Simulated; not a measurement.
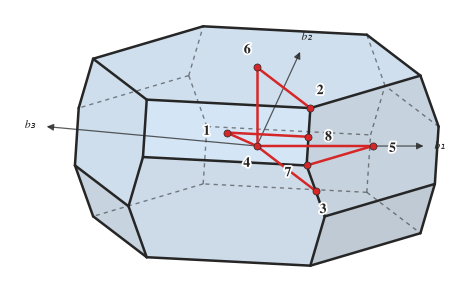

Crystal: InGaP2, the input geometry of an electronic-structure calculation (not necessarily at equilibrium). The first Brillouin zone of a rhombohedral lattice (hR; extended symbol hR1) is drawn with its special points numbered. All values are computed from the atomic coordinates in the standard setting (tolerance 0.002 Å).

a = 4.055 Å, b = 4.055 Å, c = 19.903 Å, α = 90.00°, β = 90.00°, γ = 120.00°.

Labels and path follow the convention of Hinuma et al. (2017), as computed by seekpath; the arrows show the directions of the reciprocal primitive vectors b₁, b₂, b₃, in which coordinates are given.

Question: Give the label and coordinates of each numbered point.

Answer:
```csv
no.,label,coordinates
1,F,"(1/2, 0, 1/2)"
2,H₂,"(0.813, 0.187, 1/2)"
3,S₀,"(0.344, −0.344, 0)"
4,Γ,"(0, 0, 0)"
5,L,"(1/2, 0, 0)"
6,T,"(1/2, 1/2, 1/2)"
7,H₀,"(1/2, −0.187, 0.187)"
8,S₂,"(0.656, 0, 0.344)"
```

Timing: the PBE single point behind this (4 atoms in its input) needed 33 s of wall time on one thread (processor not recorded). The program was a development build.
